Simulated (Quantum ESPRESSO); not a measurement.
## Run report: FeSi2, projected density-of-states run (part 2 of 3)

The same run, continued: FeSi2 (P4/mmm, 3 atoms in the cell); Kohn-Sham DFT of a periodic cell, PBEsol, DFT+U, GBRV 1.5 PBEsol, spin-polarised (Quantum ESPRESSO 7.5); cutoff 761.92 eV, 8×8×4 k-mesh, fermi-dirac of 0.05 eV, collinear spins. The structure derives from an entry of the Crystallography Open Database.

Geometry of the input (Å; fractional positions):
```
2.6840  0.0000  0.0000
0.0000  2.6840  0.0000
0.0000  0.0000  5.1280
Fe 0.0000  0.0000  0.0000
Si 0.5000  0.5000  0.7300
Si 0.5000  0.5000  0.2700
```

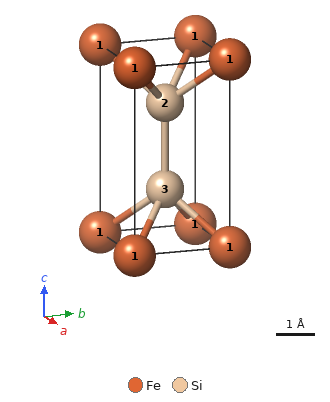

Figure 1. The input geometry (ball-and-stick view of the cell of the calculation, seen slightly off an axis; atoms are numbered from 1 in the order of the input).

The program's output, continued:
```
     iteration #  9     ecut=    56.00 Ry     beta= 0.30
     Davidson diagonalization with overlap
     ethr =  1.05E-05,  avg # of iterations =  1.8

     total energy              =    -269.01435310 Ry
     estimated scf accuracy    <       0.00027453 Ry

     total magnetization       =     1.90 Bohr mag/cell
     absolute magnetization    =     2.48 Bohr mag/cell

     iteration # 10     ecut=    56.00 Ry     beta= 0.30
     Davidson diagonalization with overlap
     ethr =  1.14E-06,  avg # of iterations =  2.8

     total energy              =    -269.01435589 Ry
     estimated scf accuracy    <       0.00003240 Ry

     total magnetization       =     1.91 Bohr mag/cell
     absolute magnetization    =     2.48 Bohr mag/cell

     iteration # 11     ecut=    56.00 Ry     beta= 0.30
     Davidson diagonalization with overlap
     ethr =  1.35E-07,  avg # of iterations =  2.1

     total energy              =    -269.01442028 Ry
     estimated scf accuracy    <       0.00004511 Ry

     total magnetization       =     1.91 Bohr mag/cell
     absolute magnetization    =     2.47 Bohr mag/cell

     iteration # 12     ecut=    56.00 Ry     beta= 0.30
     Davidson diagonalization with overlap
     ethr =  1.35E-07,  avg # of iterations =  1.1

     total energy              =    -269.01443012 Ry
     estimated scf accuracy    <       0.00000544 Ry

     total magnetization       =     1.90 Bohr mag/cell
     absolute magnetization    =     2.47 Bohr mag/cell

     iteration # 13     ecut=    56.00 Ry     beta= 0.30
     Davidson diagonalization with overlap
     ethr =  2.27E-08,  avg # of iterations =  1.3

     total energy              =    -269.01443120 Ry
     estimated scf accuracy    <       0.00000142 Ry

     total magnetization       =     1.90 Bohr mag/cell
     absolute magnetization    =     2.47 Bohr mag/cell

     iteration # 14     ecut=    56.00 Ry     beta= 0.30
     Davidson diagonalization with overlap
     ethr =  5.92E-09,  avg # of iterations =  1.9

     total energy              =    -269.01443184 Ry
     estimated scf accuracy    <       0.00000008 Ry

     total magnetization       =     1.90 Bohr mag/cell
     absolute magnetization    =     2.47 Bohr mag/cell

     iteration # 15     ecut=    56.00 Ry     beta= 0.30
     Davidson diagonalization with overlap
     ethr =  3.47E-10,  avg # of iterations =  3.9

     total energy              =    -269.01443195 Ry
     estimated scf accuracy    <          9.5E-09 Ry

     total magnetization       =     1.90 Bohr mag/cell
     absolute magnetization    =     2.47 Bohr mag/cell

     iteration # 16     ecut=    56.00 Ry     beta= 0.30
     Davidson diagonalization with overlap
     ethr =  3.96E-11,  avg # of iterations =  2.4

     total energy              =    -269.01443198 Ry
     estimated scf accuracy    <          7.6E-09 Ry

     total magnetization       =     1.90 Bohr mag/cell
     absolute magnetization    =     2.47 Bohr mag/cell

     iteration # 17     ecut=    56.00 Ry     beta= 0.30
     Davidson diagonalization with overlap
     ethr =  3.16E-11,  avg # of iterations =  1.9

     total energy              =    -269.01443200 Ry
     estimated scf accuracy    <          1.4E-09 Ry

     total magnetization       =     1.90 Bohr mag/cell
     absolute magnetization    =     2.47 Bohr mag/cell

     iteration # 18     ecut=    56.00 Ry     beta= 0.30
     Davidson diagonalization with overlap
     ethr =  5.81E-12,  avg # of iterations =  1.1

     Magnetic moment per site  (integrated on atomic sphere of radius R)
     atom   1 (R=0.229)  charge= 14.4368  magn=  2.1167
     atom   2 (R=0.229)  charge=  1.8701  magn= -0.0731
     atom   3 (R=0.229)  charge=  1.8701  magn= -0.0731

     End of self-consistent calculation

     =================== HUBBARD OCCUPATIONS ===================
     ------------------------ ATOM    1 ------------------------
     Tr[ns(  1)] (up, down, total) =   4.46859  2.25159  6.72019
     Atomic magnetic moment for atom   1 =   2.21700
     SPIN  1
     eigenvalues:
       0.854  0.874  0.874  0.919  0.947
     eigenvectors (columns):
      -0.000  0.000 -0.000  1.000 -0.000
      -0.000  0.621 -0.784 -0.000 -0.000
      -0.000  0.784  0.621 -0.000 -0.000
       0.000 -0.000  0.000 -0.000 -1.000
       1.000  0.000  0.000  0.000  0.000
     occupation matrix ns (before diag.):
       0.919 -0.000 -0.000  0.000  0.000
      -0.000  0.874 -0.000  0.000  0.000
      -0.000 -0.000  0.874  0.000  0.000
       0.000  0.000  0.000  0.947 -0.000
       0.000  0.000  0.000 -0.000  0.854
     SPIN  2
     eigenvalues:
       0.231  0.233  0.233  0.773  0.781
     eigenvectors (columns):
      -0.000 -0.000 -0.000 -1.000  0.000
      -0.000 -0.576 -0.817  0.000  0.000
      -0.000 -0.817  0.576  0.000  0.000
       1.000 -0.000 -0.000 -0.000 -0.000
       0.000  0.000 -0.000  0.000  1.000
     occupation matrix ns (before diag.):
       0.773 -0.000 -0.000  0.000  0.000
      -0.000  0.233 -0.000  0.000  0.000
      -0.000 -0.000  0.233  0.000  0.000
       0.000  0.000  0.000  0.231 -0.000
       0.000  0.000  0.000 -0.000  0.781

     Number of occupied Hubbard levels =    6.7202

 ------ SPIN UP ------------

          k = 0.0000 0.0000 0.0000 (  1775 PWs)   bands (ev):

   -73.4632 -39.7494 -39.6444 -39.6444   0.1859   4.9678   5.7388   7.3516
     9.6247   9.6247  10.1149  11.0056  18.7133  18.7133  20.6036  21.2152
    21.9741  22.3411  23.5516  23.5516  25.5077  25.5077

          k = 0.0000 0.0000 0.2064 (  1751 PWs)   bands (ev):

   -73.4632 -39.7494 -39.6444 -39.6444   0.5272   3.2416   7.2903   7.3555
     9.6171   9.6171  10.6838  11.0057  17.7745  19.0733  19.0733  20.8509
    22.0540  22.0540  22.7321  23.6882  27.5235  27.5235

          k = 0.0000 0.0000-0.4128 (  1728 PWs)   bands (ev):

   -73.4632 -39.7494 -39.6444 -39.6444   1.3270   1.8361   7.3594   7.9383
     9.6096   9.6096  11.0059  11.8165  15.6206  19.7769  19.7769  20.6015
    20.7685  20.7685  23.0054  24.2726  27.7255  30.7924

          k = 0.0000 0.1972 0.0000 (  1758 PWs)   bands (ev):

   -73.4614 -39.7472 -39.6645 -39.6427   0.5059   5.1112   6.0343   7.4756
     9.5740   9.6625  10.1498  10.7890  16.0904  19.1127  20.0613  20.9532
    21.6951  22.7997  23.6688  24.1798  25.1798  25.8971

          k = 0.0000 0.1972 0.2064 (  1761 PWs)   bands (ev):

   -73.4614 -39.7472 -39.6645 -39.6427   0.8441   3.4956   7.4143   7.5184
     9.3684   9.6557  10.7899  10.9458  16.3748  18.1065  18.9416  19.4730
    22.2772  22.4827  23.6593  25.5900  25.9000  27.7894

          k = 0.0000 0.1972-0.4128 (  1758 PWs)   bands (ev):

   -73.4614 -39.7472 -39.6645 -39.6427   1.6564   2.0960   7.4819   8.1181
     9.2105   9.6489  10.7907  12.2525  15.6639  17.5045  17.5567  20.2407
    20.9534  22.4419  24.1325  26.4614  27.9642  28.5960

          k = 0.0000 0.3943 0.0000 (  1750 PWs)   bands (ev):

   -73.4571 -39.7419 -39.7127 -39.6385   1.4426   5.4503   6.8228   7.6649
     9.5787   9.7550  10.0946  10.3187  13.0894  17.2659  19.4445  20.1744
    21.9222  21.9682  23.9963  26.2941  26.8785  26.9269

          k = 0.0000 0.3943 0.2064 (  1758 PWs)   bands (ev):

   -73.4570 -39.7419 -39.7127 -39.6385   1.7671   4.1933   7.5724   7.8563
     9.1135   9.7498  10.3204  11.1306  13.5279  16.0917  18.6279  20.5113
    21.3250  22.9020  23.2089  26.2723  28.4426  28.4893

          k = 0.0000 0.3943-0.4128 (  1760 PWs)   bands (ev):

   -73.4570 -39.7419 -39.7127 -39.6385   2.6121   2.8378   7.6547   8.5472
     8.5510   9.7446  10.3221  12.2571  14.3876  15.5536  16.0246  21.4729
    21.4745  22.9897  23.9385  25.0912  27.0411  30.4010

          k = 0.0000 0.5915 0.0000 (  1750 PWs)   bands (ev):

   -73.4528 -39.7602 -39.7366 -39.6343   2.9091   5.7509   6.9728   7.9357
     9.7147   9.8490   9.9038   9.9191  11.6502  14.9509  16.8145  21.6414
    22.0874  23.3275  24.4233  26.9160  27.8934  28.4929

          k = 0.0000 0.5915 0.2064 (  1749 PWs)   bands (ev):

   -73.4527 -39.7602 -39.7366 -39.6343   3.1865   5.0720   7.1794   8.0245
     9.1571   9.8452   9.9057  10.2882  12.2415  14.6398  18.1968  19.9529
    21.8467  23.8010  23.9364  26.2372  27.5189  27.5470

          k = 0.0000 0.5915-0.4128 (  1762 PWs)   bands (ev):

   -73.4527 -39.7602 -39.7366 -39.6343   3.8765   4.0842   7.3579   8.0738
     8.8535   9.8415   9.9077  10.4501  12.3976  16.3066  16.4770  21.0672
    22.1749  22.4546  23.1853  25.3678  26.6184  28.4401

          k = 0.0000-0.7886 0.0000 (  1748 PWs)   bands (ev):

   -73.4510 -39.7798 -39.7344 -39.6325   4.2649   5.7112   5.8530   8.3701
     9.7445   9.7524   9.8885  10.2922  11.3758  13.8871  15.7163  22.1394
    22.7292  24.3894  24.6513  25.5218  27.2302  28.9305

          k = 0.0000-0.7886 0.2064 (  1760 PWs)   bands (ev):

   -73.4510 -39.7798 -39.7344 -39.6325   4.3719   5.6986   5.9567   8.2626
     9.4039   9.5350   9.7464   9.8852  11.7354  14.8449  16.9805  20.2683
    22.6480  24.4566  24.6232  25.1517  25.9115  28.0835

          k = 0.0000-0.7886-0.4128 (  1752 PWs)   bands (ev):

   -73.4509 -39.7798 -39.7345 -39.6325   4.5104   5.5115   6.3184   7.9287
     8.9149   9.3652   9.7483   9.8819  11.8663  16.4957  18.0898  19.0009
    21.6899  22.5702  24.6000  26.2487  26.5860  26.6459

          k = 0.1972 0.1972 0.0000 (  1759 PWs)   bands (ev):

   -73.4595 -39.7450 -39.6632 -39.6621   0.8212   5.2608   6.3220   7.6113
     9.2870   9.9468  10.1927  10.5435  15.9739  16.9585  19.7248  21.2662
    21.6723  23.0995  23.1491  23.5432  25.2888  27.5013

          k = 0.1972 0.1972 0.2064 (  1762 PWs)   bands (ev):

   -73.4595 -39.7450 -39.6632 -39.6621   1.1561   3.7468   7.6138   7.6195
     9.2642   9.5318  10.5397  11.2537  16.3220  17.0562  18.6789  18.7171
    20.0726  24.5310  25.1685  25.2852  25.9538  27.4544

          k = 0.1972 0.1972-0.4128 (  1766 PWs)   bands (ev):

   -73.4595 -39.7450 -39.6632 -39.6621   1.9786   2.3563   7.6279   8.2746
     9.2413   9.2907  10.5434  12.7052  15.7682  17.2082  17.4016  18.5349
    18.5900  25.2791  25.9060  26.8062  28.2984  28.5826

          k = 0.1972 0.3943 0.0000 (  1765 PWs)   bands (ev):

   -73.4552 -39.7398 -39.7106 -39.6583   1.7424   5.6184   7.0763   7.8280
     9.0279  10.0481  10.1998  10.3328  13.3264  17.4741  17.4802  19.7963
    21.4178  22.3362  23.7482  24.3018  27.2051  27.9555

          k = 0.1972 0.3943 0.2064 (  1759 PWs)   bands (ev):

   -73.4552 -39.7398 -39.7106 -39.6583   2.0628   4.4341   7.8114   7.9566
     8.9355   9.6288  10.0587  11.5921  13.7649  16.2792  17.6059  19.3197
    20.2968  21.7397  25.6986  26.0158  27.3683  28.6659

          k = 0.1972 0.3943-0.4128 (  1758 PWs)   bands (ev):

   -73.4552 -39.7398 -39.7106 -39.6583   2.9078   3.0993   7.8630   8.5903
     8.6346   9.4130  10.0625  12.7910  14.6821  15.6345  16.1721  18.6589
    19.2485  24.2521  25.0709  27.2055  27.9302  28.4457

          k = 0.1972 0.5915 0.0000 (  1761 PWs)   bands (ev):

   -73.4508 -39.7579 -39.7346 -39.6538   3.1735   5.9409   7.2463   7.9881
     8.9741   9.5491  10.2273  10.8918  11.7801  15.1195  17.0431  18.6216
    22.0323  23.6214  23.8598  25.2580  25.6072  27.6307

          k = 0.1972 0.5915 0.2064 (  1767 PWs)   bands (ev):

   -73.4508 -39.7579 -39.7346 -39.6538   3.4478   5.2933   7.3985   8.1014
     8.9178   9.5894   9.9152  10.8892  12.5179  14.7535  18.3945  18.9284
    20.5272  21.5418  24.6941  25.7122  26.6812  26.9577

          k = 0.1972 0.5915-0.4128 (  1758 PWs)   bands (ev):

   -73.4508 -39.7579 -39.7346 -39.6538   4.1412   4.3145   7.5824   8.0714
     8.8931   9.5284   9.8510  10.9706  12.5431  16.6161  16.6258  19.5329
    20.6864  21.4410  22.9091  25.3505  25.9908  29.0650

          k = 0.1972-0.7886 0.0000 (  1758 PWs)   bands (ev):

   -73.4490 -39.7774 -39.7324 -39.6520   4.4422   6.0507   6.0549   8.6064
     8.9513   9.0155  10.7661  11.3686  11.3757  13.9428  15.8402  19.3709
    22.4265  22.9139  25.0616  25.1146  26.0025  26.6295

          k = 0.1972-0.7886 0.2064 (  1770 PWs)   bands (ev):

   -73.4490 -39.7774 -39.7324 -39.6520   4.5787   5.8289   6.3040   8.3321
     9.0357   9.1275  10.2927  10.4552  11.7890  15.0489  17.2370  19.3125
    21.0744  22.7681  23.2701  24.7043  25.7572  27.0030

          k = 0.1972-0.7886-0.4128 (  1756 PWs)   bands (ev):

   -73.4490 -39.7774 -39.7324 -39.6520   4.7801   5.5469   6.6958   7.8642
     9.0615   9.4612   9.7610  10.0462  11.8560  16.9018  18.0704  19.4639
    20.1736  21.7528  22.0356  24.2343  24.3848  29.1546

          k = 0.3943 0.3943 0.0000 (  1765 PWs)   bands (ev):

   -73.4507 -39.7347 -39.7067 -39.7044   2.6082   6.0355   7.5567   8.2702
     8.5026   9.6829  10.3675  11.0555  13.2416  15.2773  17.8211  18.6774
    20.3923  20.9190  23.0387  23.3046  26.1394  26.9694

          k = 0.3943 0.3943 0.2064 (  1759 PWs)   bands (ev):

   -73.4507 -39.7347 -39.7067 -39.7044   2.9122   5.0789   8.1704   8.2879
     8.4477   9.6392   9.7645  12.3932  13.6548  15.4760  16.4772  17.8042
    19.9599  22.2474  22.5146  24.0713  26.2908  28.7746

          k = 0.3943 0.3943-0.4128 (  1768 PWs)   bands (ev):

   -73.4507 -39.7347 -39.7067 -39.7044   3.7355   3.8443   8.3322   8.3673
     8.7128   9.2077   9.7124  13.6116  14.6440  14.9734  16.4514  16.9946
    17.4424  24.3913  24.6251  25.2647  25.4566  25.6646

          k = 0.3943 0.5915 0.0000 (  1780 PWs)   bands (ev):

   -73.4464 -39.7523 -39.7296 -39.7005   3.8996   6.4360   7.6060   8.2320
     8.4026   9.6562  10.6953  11.9696  11.9860  15.6517  15.8379  17.6852
    19.1337  20.7687  21.9890  23.6234  25.1863  26.6058

          k = 0.3943 0.5915 0.2064 (  1768 PWs)   bands (ev):

   -73.4464 -39.7523 -39.7296 -39.7005   4.1592   5.8462   7.7720   8.1904
     8.6468   9.7179  10.1026  11.6464  13.1156  15.0810  16.0890  18.3170
    19.4795  20.7022  21.5673  23.3372  23.8672  26.9009

          k = 0.3943 0.5915-0.4128 (  1768 PWs)   bands (ev):

   -73.4464 -39.7523 -39.7296 -39.7005   4.8727   4.8891   7.8802   8.1547
     9.0098   9.4435   9.8726  11.9142  12.8083  15.7913  17.2431  17.6455
    18.2213  21.5665  22.4721  22.7227  23.2233  26.1766

          k = 0.3943-0.7886 0.0000 (  1784 PWs)   bands (ev):

   -73.4446 -39.7715 -39.7275 -39.6985   4.8693   6.5729   7.0126   8.1969
     8.5662   9.1945  11.3101  11.7892  12.8875  14.1133  16.2189  16.6968
    19.4813  19.7246  22.5604  22.9789  25.5512  26.9840

          k = 0.3943-0.7886 0.2064 (  1772 PWs)   bands (ev):

   -73.4446 -39.7715 -39.7275 -39.6985   5.0574   6.2072   7.2150   8.0645
     8.9685   9.2834  10.9103  11.1440  12.1146  15.5674  16.7598  17.8775
    19.0460  19.8491  21.8922  22.1271  24.4827  25.4560

          k = 0.3943-0.7886-0.4128 (  1772 PWs)   bands (ev):

   -73.4446 -39.7715 -39.7275 -39.6985   5.5375   5.5895   7.6218   7.7362
     9.4246   9.6847   9.9507  10.7366  11.7951  16.7562  17.8294  18.3883
    19.4030  19.9071  21.0034  21.3622  21.9989  26.6668

          k = 0.5915 0.5915 0.0000 (  1790 PWs)   bands (ev):

   -73.4421 -39.7473 -39.7461 -39.7246   4.8040   6.9832   7.7679   7.7899
     9.1446   9.8734  11.2794  11.4862  13.1358  14.9786  16.3448  16.8337
    18.0623  18.0636  19.6048  21.2733  25.6216  26.9496

          k = 0.5915 0.5915 0.2064 (  1774 PWs)   bands (ev):

   -73.4421 -39.7473 -39.7461 -39.7246   5.0109   6.4770   7.6430   8.2941
     9.2886   9.8990  10.5166  11.8256  13.1407  15.0483  15.8610  16.3982
    18.3542  20.3732  20.3835  20.6581  22.8492  27.7043

          k = 0.5915 0.5915-0.4128 (  1776 PWs)   bands (ev):

   -73.4421 -39.7473 -39.7461 -39.7246   5.3896   5.9265   7.5389   8.8408
     9.4027   9.6835  10.0706  12.4814  12.8179  13.7440  16.4225  17.9523
    18.8645  18.9174  20.0261  23.1341  23.1560  24.4771

          k = 0.5915-0.7886 0.0000 (  1792 PWs)   bands (ev):

   -73.4403 -39.7657 -39.7444 -39.7226   5.2375   7.1857   7.6640   8.3745
     8.9099   9.7952  11.0752  11.8033  14.4063  14.7222  15.7567  16.7629
    16.8868  17.5171  19.5910  19.8106  25.7897  26.1073

          k = 0.5915-0.7886 0.2064 (  1772 PWs)   bands (ev):

   -73.4403 -39.7657 -39.7444 -39.7226   5.3790   6.8819   7.4624   8.7677
     9.3272   9.8308  11.0853  11.1924  13.2569  14.6981  16.2457  16.9483
    17.2121  18.4886  19.6087  20.8499  23.6830  26.1606

          k = 0.5915-0.7886-0.4128 (  1756 PWs)   bands (ev):

   -73.4403 -39.7657 -39.7444 -39.7226   5.5684   6.5807   7.3339   9.1387
     9.8474   9.8661  10.4429  11.5451  12.0561  14.3510  16.7112  17.1159
    18.3833  18.4307  20.0768  22.2082  22.8254  24.8515

          k =-0.7886-0.7886 0.0000 (  1776 PWs)   bands (ev):

   -73.4386 -39.7632 -39.7632 -39.7205   5.3476   7.4786   7.4786   9.5791
     9.7131   9.7131  10.7742  10.7750  14.6631  15.8410  16.5284  16.5284
    17.1100  17.1100  17.2703  17.5529  24.5989  26.4287

          k =-0.7886-0.7886 0.2064 (  1764 PWs)   bands (ev):

   -73.4386 -39.7632 -39.7632 -39.7205   5.4406   7.3329   7.3329   9.6710
    10.1841  10.1841  10.2532  10.7742  14.5008  14.5008  15.3585  15.5477
    17.3944  17.6401  19.6861  19.6861  24.0903  25.8765

          k =-0.7886-0.7886-0.4128 (  1760 PWs)   bands (ev):

   -73.4386 -39.7633 -39.7633 -39.7205   5.5419   7.2126   7.2126   9.7695
     9.8240  10.7743  10.7945  10.7945  13.3467  13.3467  15.2407  15.8357
    17.2953  18.4857  22.1647  22.3205  22.3205  24.0983

 ------ SPIN DOWN ----------

          k = 0.0000 0.0000 0.0000 (  1775 PWs)   bands (ev):

   -70.8339 -37.2051 -37.0894 -37.0894   0.1433   4.8822   6.0698  12.0024
    13.0777  13.1086  15.2689  15.2689  18.6787  18.6787  20.5441  21.7719
    22.1290  22.2969  24.2160  24.2160  25.5319  25.5319

          k = 0.0000 0.0000 0.2064 (  1751 PWs)   bands (ev):

   -70.8339 -37.2052 -37.0894 -37.0894   0.4843   3.2093   7.9897  11.9443
    13.0779  13.1318  15.1986  15.1986  18.2131  19.0908  19.0908  20.8748
    22.5854  22.5854  23.1414  23.7034  27.6727  27.6727

          k = 0.0000 0.0000-0.4128 (  1728 PWs)   bands (ev):

   -70.8339 -37.2052 -37.0894 -37.0894   1.2807   1.8008   9.4449  11.7619
    13.0782  13.1555  15.1343  15.1343  16.6382  19.7320  19.7320  20.4626
    21.4184  21.4184  23.6707  24.1943  27.9944  30.7958

          k = 0.0000 0.1972 0.0000 (  1758 PWs)   bands (ev):
```

Cost: the Quantum ESPRESSO run behind this (3 atoms in its input) took 2.1 min on 2 MPI ranks of Intel Xeon Platinum 8488C (Sapphire Rapids). The host was shared with other jobs, which can slow a run.
